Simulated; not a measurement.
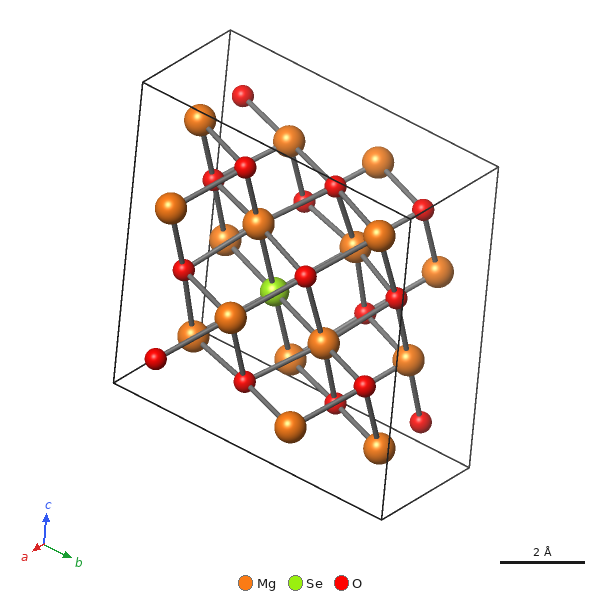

An orthographic ball-and-stick view of the structure, slightly off an axis. Thin lines show the supercell, with boundary atoms drawn in all their periodic places. The host is MgO, in a cell of 32 sites, and the cell is neutral.

Spot the defect.

Selenium on an oxygen site (a substitutional impurity). It is bonded to six Mg in an octahedral arrangement at about 2.3 Å.

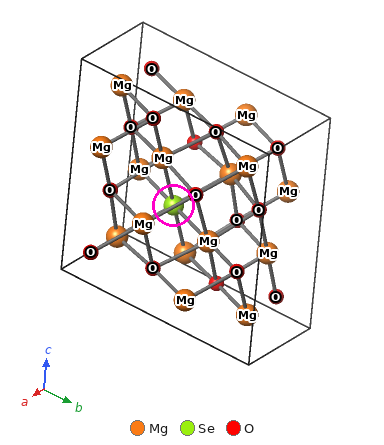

The same cell with a ring at the defect's site.

The atoms were relaxed in the host's cell with the program, DFT PBEsol, scalar-relativistic, plane waves, PAW.

Time and hardware: the PBEsol relaxation behind this (32 atoms in its input) took 8.2 s on 8 threads of Arm Neoverse V1, with a peak memory of 0.8 GiB. The machine was shared, and the program was a development build.
